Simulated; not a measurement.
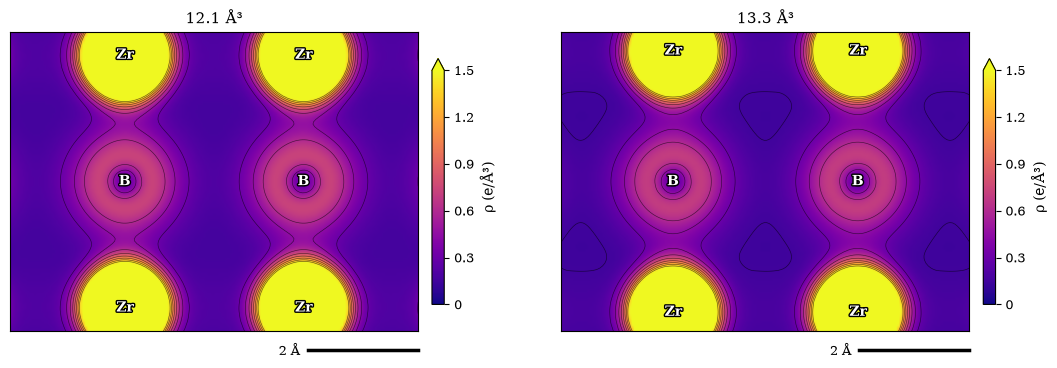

ZrB. The valence charge density (pseudo) of cells scaled evenly to different volumes (given per atom above each panel), on the (101̄) plane of each (indices in the axes of the cell below), at one length scale and on one colour scale.

All numbers below come from Kohn-Sham DFT of a periodic cell, r2SCAN, built-in PAW.

Core electrons are frozen (PAW), and the valence fields are smoothed inside the atomic spheres.

The largest cell:

```
Zr B
1.0
     0.00000    2.37060    2.37060
     2.37060    0.00000    2.37060
     2.37060    2.37060    0.00000
Zr B
1 1
Direct
  0.00000 0.00000 0.00000
  0.50000 0.50000 0.50000
```

| volume (Å³/atom) | Zr–B contact in the plane (Å) | ρ at its midpoint (e/Å³) | pressure (GPa) | 
| --- | --- | --- | --- |
| 12.07 | 2.294 | 0.499 | 49.1 | 
| 12.32 | 2.309 | ? | ? | 
| 13.32 | 2.371 | 0.434 | 21.1 | 

Q: What values belong in the row with question marks?

A: Over the known rows ln ρ falls by 1.81 per Å of Zr–B distance (the line through the two), which gives 0.486 e/Å³ at 2.309 Å; the calculation gives 0.485 e/Å³. For the pressure, a straight line in volume between the neighbouring rows gives 43.5 GPa; the calculation gives 42.5, lower because pressure rises ever faster on compression.

Time and hardware: 3 timed runs behind this (r2SCAN single point; inputs of 2 atoms) took 1.6 to 1.7 s of wall time each, on 2 threads of Arm Neoverse V1. Launch command: `dft run input.yaml --threads 2 --pin off --max-ram 5632MiB --backend cpu --events-out ev --progress --plain --runs-dir out`. The hosts were shared, and the program was a development build.
